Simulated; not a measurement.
```
CELL_PARAMETERS angstrom
7.19470 0.00000 0.00000
0.00000 4.41460 0.00000
-0.00336 0.00000 5.07030
ATOMIC_POSITIONS crystal
Au 0.00000 0.00000 0.00000
Au 0.50000 0.50000 0.00000
Te 0.31065 0.00000 0.71167
Te 0.81065 0.50000 0.71167
Te 0.18935 0.50000 0.28833
Te 0.68935 0.00000 0.28833
```

Space group C2/m; computed pressure about −4 GPa in this cell.

Theory: Kohn-Sham DFT of a periodic cell, LDA, built-in PAW.

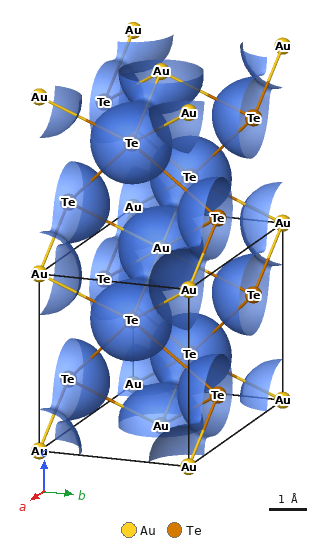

Te₂Au. Isosurface of the valence charge density (pseudo) at 0.4 e/Å³ (blue), seen slightly off an axis. Sticks mark near contacts.

In a PAW calculation such maps are meaningful between the atoms, not at the nuclei.

Q: What does this surface tell about the bonding?

A: At this value the density breaks into separate islands; it holds about 80 % of the electrons treated as valence (semicore included). It bridges the sampled Te–Au (2.67 Å) contacts, where the density stays above the isovalue. It is pinched off along the sampled Te–Te (3.20 Å) and Te–Au (2.98 Å) contacts. On the grid the lowest density along these lines, outside the cores, is 0.49 e/Å³ (Te–Au, 2.67 Å), 0.23 e/Å³ (Te–Te, 3.20 Å) and 0.29 e/Å³ (Te–Au, 2.98 Å).

The LDA band structure behind this (3 atoms in its input) took 4 s of wall time on 2 threads of AMD EPYC 9R45 (Zen 5), with a peak memory of 0.61 GiB. Command: `dft run input.yaml --threads 2 --pin off --max-ram 5632MiB --backend cpu --events-out ev --progress --plain --runs-dir out`. The host was shared with other jobs. The program was a development build.
